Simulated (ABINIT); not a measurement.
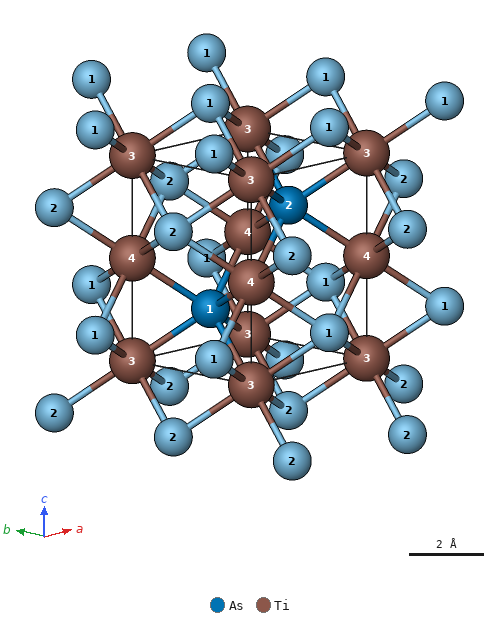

*The input geometry (ball-and-stick view of the cell of the calculation, seen at an oblique angle; neighbours outside the cell are drawn fainter; atoms are numbered from 1 in the order of the input).*

## Geometry relaxation of TiAs (part 1 of 3)

System: TiAs (P6₃/mmc, 4 atoms in the cell).
Method: Kohn-Sham DFT of a periodic cell, PBEsol, JTH PAW PBE v2.0, no spin polarisation (ABINIT 10.8.3).

The structure derives from a Materials Project entry.

The program's output:
```
.Version 10.8.3 of ABINIT
 Symmetries : space group P6_3/m m c (#194); Bravais hP (primitive hexag.)
================================================================================
 Values of the parameters that define the memory need of the present run
     intxc =       0    ionmov =      22      iscf =      17    lmnmax =      18
     lnmax =       6     mgfft =      45  mpssoang =       3    mqgrid =    3032
     natom =       4  nloc_mem =       2    nspden =       1   nspinor =       1
    nsppol =       1      nsym =      24    n1xccc =       1    ntypat =       2
    occopt =       3   xclevel =       2
       mpw =        1707          nfft =       40500          nkpt =          30
 PAW method is used; the additional fine FFT grid is defined by:
   mgfftf=        64    nfftf =    102400
================================================================================
================================================================================

--------------------------------------------------------------------------------
------------- Echo of variables that govern the present computation ------------
--------------------------------------------------------------------------------
 -outvars: echo values of preprocessed input variables --------
            acell      6.9545464711E+00  6.9545464711E+00  1.1383080979E+01 Bohr
              amu      7.49215900E+01  4.78800000E+01
          chkprim           0
      chksymtnons           0
          dilatmx      1.08000000E+00
             ecut      1.50000000E+01 Hartree
           ecutsm      5.00000000E-01 Hartree
           enunit           2
           ionmov          22
              ixc     -116133
         kptrlatt        8    0    0      0    8    0      0    0    5
          kptrlen      5.56363718E+01
            natom           4
            nband          33
            ngfft          30      30      45
          ngfftdg          40      40      64
             nkpt          30
            nstep         100
             nsym          24
            ntime          60
           ntypat           2
           occopt           3
          optcell           2
        pawecutdg      3.00000000E+01 Hartree
         pawxcdev           0
           prtden           0
        prtebands           0
           prteig           0
            prtwf           0
            rprim      1.0000000000E+00  0.0000000000E+00  0.0000000000E+00
                      -5.0000000000E-01  8.6602540380E-01  0.0000000000E+00
                       0.0000000000E+00  0.0000000000E+00  1.0000000000E+00
          spgroup         194
           tolmxf      2.00000000E-04
           tolsym      1.00000000E-06
           tolvrs      1.00000000E-09
           tsmear      1.83747000E-03 Hartree
            typat      1  1  2  2
           useylm           1
           xangst     -2.8930166781E-16  2.1247572451E+00  1.5059167600E+00
                       1.8400937511E+00  1.0623786226E+00  4.5177502800E+00
                      -1.0214572250E-16 -1.7692158114E-16  0.0000000000E+00
                      -1.0214572250E-16 -1.7692158114E-16  3.0118335200E+00
            xcart     -5.4670091993E-16  4.0152092773E+00  2.8457702448E+00
                       3.4772732356E+00  2.0076046386E+00  8.5373107344E+00
                      -1.9302744045E-16 -3.3433333412E-16  0.0000000000E+00
                      -1.9302744045E-16 -3.3433333412E-16  5.6915404896E+00
             xred      3.3333333333E-01  6.6666666667E-01  2.5000000000E-01
                       6.6666666667E-01  3.3333333333E-01  7.5000000000E-01
                      -5.5511151231E-17 -5.5511151231E-17  0.0000000000E+00
                      -5.5511151231E-17 -5.5511151231E-17  5.0000000000E-01
            znucl       33.00000   22.00000

================================================================================

 chkinp: Checking input parameters for consistency.

================================================================================
== DATASET  1 ==================================================================

--- !DatasetInfo
iteration_state: {dtset: 1, }
dimensions: {natom: 4, nkpt: 30, mband: 33, nsppol: 1, nspinor: 1, nspden: 1, mpw: 1707, }
cutoff_energies: {ecut:  15.0, pawecutdg:  30.0, }
electrons: {nelect:   5.40000000E+01, charge:   0.00000000E+00, occopt:   3.00000000E+00, tsmear:   1.83747000E-03, }
meta: {optdriver: 0, ionmov: 22, optcell: 2, iscf: 17, paral_kgb: 0, }
...

 Real(R)+Recip(G) space primitive vectors, cartesian coordinates (Bohr,Bohr^-1):
 R(1)=  6.9545465  0.0000000  0.0000000  G(1)=  0.1437908  0.0830177  0.0000000
 R(2)= -3.4772732  6.0228139  0.0000000  G(2)=  0.0000000  0.1660353  0.0000000
 R(3)=  0.0000000  0.0000000 11.3830810  G(3)=  0.0000000  0.0000000  0.0878497
 Unit cell volume ucvol=  4.7679104E+02 bohr^3
 Angles (23,13,12)=  9.00000000E+01  9.00000000E+01  1.20000000E+02 degrees

 Coarse grid specifications (used for wave-functions):

 getcut: wavevector=  0.0000  0.0000  0.0000  ngfft=  30  30  45
         ecut(hartree)=     17.496   => boxcut(ratio)=   2.05286

 Fine grid specifications (used for densities):

 getcut: wavevector=  0.0000  0.0000  0.0000  ngfft=  40  40  64
         ecut(hartree)=     34.992   => boxcut(ratio)=   2.11140

--- Pseudopotential description ------------------------------------------------
- pspini: atom type   1  psp file is ./As.GGA_PBE-JTH.xml
 Pseudopotential format is: paw10
 basis_size (lnmax)=  6 (lmn_size= 18), orbitals=   0   0   1   1   2   2
 Spheres core radius: rc_sph= 2.10391912
 Shapefunction is BESSEL type: shapef(r,l)=aa(1,l)*jl(q(1,l)*r)+aa(2,l)*jl(q(2,l)*r)
 Radius for shape functions =  1.70360438
 Compensation charge density is not taken into account in XC energy/potential

- pspini: atom type   2  psp file is ./Ti.GGA_PBE-JTH.xml
 Pseudopotential format is: paw10
 basis_size (lnmax)=  6 (lmn_size= 18), orbitals=   0   0   1   1   2   2
 Spheres core radius: rc_sph= 2.30802695
 Shapefunction is BESSEL type: shapef(r,l)=aa(1,l)*jl(q(1,l)*r)+aa(2,l)*jl(q(2,l)*r)
 Radius for shape functions =  2.01037111
 Compensation charge density is not taken into account in XC energy/potential

   5.28449971E+03                                ecore*ucvol(ha*bohr**3)
--------------------------------------------------------------------------------

================================================================================

=== [ionmov=22] Limited-memory Broyden-Fletcher-Goldfarb-Shanno method
================================================================================

--- Iteration: ( 1/60) Internal Cycle: (1/1)
--------------------------------------------------------------------------------

---SELF-CONSISTENT-FIELD CONVERGENCE--------------------------------------------

--- !BeginCycle
iteration_state: {dtset: 1, itime: 1, icycle: 1, }
solver: {iscf: 17, nstep: 100, nline: 4, wfoptalg: 10, }
tolerances: {tolvrs: 1.00E-09, }
...

     iter   Etot(hartree)      deltaE(h)  residm     nres2
 ETOT  1  -337.99947986096    -3.380E+02 2.292E+01 8.696E+00
 ETOT  2  -345.19918961200    -7.200E+00 5.133E-01 3.948E+01
 ETOT  3  -345.08402726691     1.152E-01 1.296E-01 1.346E+01
 ETOT  4  -345.01678229328     6.724E-02 4.532E-02 6.687E-01
 ETOT  5  -345.01459258247     2.190E-03 1.785E-02 1.427E-01
 ETOT  6  -345.01471598659    -1.234E-04 1.169E-02 1.150E-01
 ETOT  7  -345.01434051734     3.755E-04 1.595E-03 1.979E-03
 ETOT  8  -345.01436210282    -2.159E-05 7.086E-04 6.023E-04
 ETOT  9  -345.01436194877     1.541E-07 1.539E-03 2.512E-04
 ETOT 10  -345.01436115705     7.917E-07 7.660E-04 9.584E-06
 ETOT 11  -345.01436118217    -2.511E-08 3.838E-04 2.238E-07
 ETOT 12  -345.01436118479    -2.622E-09 4.432E-04 1.745E-08
 ETOT 13  -345.01436118498    -1.918E-10 1.926E-04 5.000E-09
 ETOT 14  -345.01436118498    -1.137E-13 2.249E-04 6.446E-10

 At SCF step   14       nres2   =  6.45E-10 < tolvrs=  1.00E-09 =>converged.

 Cartesian components of stress tensor (hartree/bohr^3)
  sigma(1 1)=  1.29567896E-04  sigma(3 2)=  0.00000000E+00
  sigma(2 2)=  1.29567895E-04  sigma(3 1)=  0.00000000E+00
  sigma(3 3)=  6.92494999E-05  sigma(2 1)=  0.00000000E+00

--- !ResultsGS
iteration_state: {dtset: 1, itime: 1, icycle: 1, }
comment   : Summary of ground state results
lattice_vectors:
- [  6.9545465,   0.0000000,   0.0000000, ]
- [ -3.4772732,   6.0228139,   0.0000000, ]
- [  0.0000000,   0.0000000,  11.3830810, ]
lattice_lengths: [   6.95455,    6.95455,   11.38308, ]
lattice_angles: [ 90.000,  90.000, 120.000, ] # degrees, (23, 13, 12)
lattice_volume:   4.7679104E+02
convergence: {deltae: -1.137E-13, res2:  6.446E-10, residm:  2.249E-04, diffor: null, }
etotal    :  -3.45014361E+02
entropy   :   0.00000000E+00
fermie    :   2.84624278E-01
cartesian_stress_tensor: # hartree/bohr^3
- [  1.29567896E-04,   0.00000000E+00,   0.00000000E+00, ]
- [  0.00000000E+00,   1.29567895E-04,   0.00000000E+00, ]
- [  0.00000000E+00,   0.00000000E+00,   6.92494999E-05, ]
pressure_GPa:  -3.2205E+00
xred      :
- [  3.3333E-01,   6.6667E-01,   2.5000E-01, As]
- [  6.6667E-01,   3.3333E-01,   7.5000E-01, As]
- [ -5.5511E-17,  -5.5511E-17,   0.0000E+00, Ti]
- [ -5.5511E-17,  -5.5511E-17,   5.0000E-01, Ti]
cartesian_forces: # hartree/bohr
- [  1.54871075E-28,   8.94148569E-29,   2.31003922E-32, ]
- [ -4.64613225E-28,  -9.83563426E-28,  -6.93011766E-32, ]
- [  1.54871075E-28,   4.47074285E-28,   2.31003922E-32, ]
- [  1.54871075E-28,   4.47074285E-28,   2.31003922E-32, ]
force_length_stats: {min:   1.78829715E-28, max:   1.08777869E-27, mean:   5.53221575E-28, }
...

 Integrated electronic density in atomic spheres:
 ------------------------------------------------
 Atom  Sphere_radius  Integrated_density
    1        2.10392         12.75283168
    2        2.10392         12.75283168
    3        2.30803         10.17568964
    4        2.30803         10.17568964

---OUTPUT-----------------------------------------------------------------------

 Cartesian coordinates (xcart) [bohr]
 -5.46700919932001E-16  4.01520927728042E+00  2.84577024481440E+00
  3.47727323557332E+00  2.00760463864021E+00  8.53731073444320E+00
 -1.93027440452316E-16 -3.34333334124395E-16  0.00000000000000E+00
 -1.93027440452316E-16 -3.34333334124395E-16  5.69154048962880E+00
 Reduced coordinates (xred)
  3.33333333333333E-01  6.66666666666666E-01  2.50000000000000E-01
  6.66666666666666E-01  3.33333333333333E-01  7.50000000000000E-01
 -5.55111512312578E-17 -5.55111512312578E-17  0.00000000000000E+00
 -5.55111512312578E-17 -5.55111512312578E-17  5.00000000000000E-01
 Cartesian forces (fcart) [Ha/bohr]; max,rms= 9.83563E-28 3.72264E-28 (free atoms)
  1.54871075163608E-28  8.94148569337890E-29  2.31003922007432E-32
 -4.64613225490823E-28 -9.83563426271679E-28 -6.93011766022296E-32
  1.54871075163608E-28  4.47074284668945E-28  2.31003922007432E-32
  1.54871075163608E-28  4.47074284668945E-28  2.31003922007432E-32
 Gradient of E wrt nuclear positions in reduced coordinates (gred)
 -1.07705808926175E-27 -1.10986958972075E-44 -2.62953635073671E-31
  3.23117426778526E-27  4.30823235704702E-27  7.88860905221012E-31
 -1.07705808926175E-27 -2.15411617852351E-27 -2.62953635073671E-31
 -1.07705808926175E-27 -2.15411617852351E-27 -2.62953635073671E-31
 Scale of Primitive Cell (acell) [bohr]
  6.95454647114664E+00  6.95454647114664E+00  1.13830809792576E+01
 Real space primitive translations (rprimd) [bohr]
  6.95454647114664E+00  0.00000000000000E+00  0.00000000000000E+00
 -3.47727323557332E+00  6.02281391592064E+00  0.00000000000000E+00
  0.00000000000000E+00  0.00000000000000E+00  1.13830809792576E+01
 Unitary Cell Volume (ucvol) [Bohr^3]=  4.76791038549617E+02
 Angles (23,13,12)= [degrees]
  9.00000000000000E+01  9.00000000000000E+01  1.19999999999554E+02
 Lengths [Bohr]
  6.95454647114664E+00  6.95454647124037E+00  1.13830809792576E+01
 Stress tensor in cartesian coordinates (strten) [Ha/bohr^3]
  1.29567896212789E-04  0.00000000000000E+00  0.00000000000000E+00
  0.00000000000000E+00  1.29567895372728E-04  0.00000000000000E+00
  0.00000000000000E+00  0.00000000000000E+00  6.92494999349411E-05
 Total energy (etotal) [Ha]= -3.45014361184980E+02

--- Iteration: ( 2/60) Internal Cycle: (1/1)
--------------------------------------------------------------------------------

---SELF-CONSISTENT-FIELD CONVERGENCE--------------------------------------------

--- !BeginCycle
iteration_state: {dtset: 1, itime: 2, icycle: 1, }
solver: {iscf: 17, nstep: 100, nline: 4, wfoptalg: 10, }
tolerances: {tolvrs: 1.00E-09, }
...

     iter   Etot(hartree)      deltaE(h)  residm     nres2
 ETOT  1  -345.01902798090    -3.450E+02 7.494E+01 9.066E-01
 ETOT  2  -345.01590864794     3.119E-03 2.380E-01 2.832E-01
 ETOT  3  -345.01507755978     8.311E-04 1.905E-02 7.796E-02
 ETOT  4  -345.01482834761     2.492E-04 8.559E-03 5.040E-03
 ETOT  5  -345.01481987308     8.475E-06 1.385E-03 1.885E-04
 ETOT  6  -345.01482136939    -1.496E-06 4.095E-05 1.427E-05
 ETOT  7  -345.01482147924    -1.099E-07 1.445E-05 1.159E-06
 ETOT  8  -345.01482148421    -4.968E-09 2.380E-05 1.170E-07
 ETOT  9  -345.01482148444    -2.318E-10 8.376E-06 1.645E-08
 ETOT 10  -345.01482148436     8.140E-11 2.514E-05 1.831E-09
 ETOT 11  -345.01482148437    -9.322E-12 5.470E-06 6.548E-10

 At SCF step   11       nres2   =  6.55E-10 < tolvrs=  1.00E-09 =>converged.

 Cartesian components of stress tensor (hartree/bohr^3)
  sigma(1 1)=  9.26017984E-05  sigma(3 2)=  0.00000000E+00
  sigma(2 2)=  9.26017975E-05  sigma(3 1)=  0.00000000E+00
  sigma(3 3)=  2.75287244E-05  sigma(2 1)=  0.00000000E+00
```

Run time: the PBEsol cell relaxation behind this (4 atoms in its input) took 5 min of wall time on one thread of Intel Xeon 6975P-C (Granite Rapids). Launch command: `abinit run.abi > log 2>&1`. The host was shared, so the time is rough.
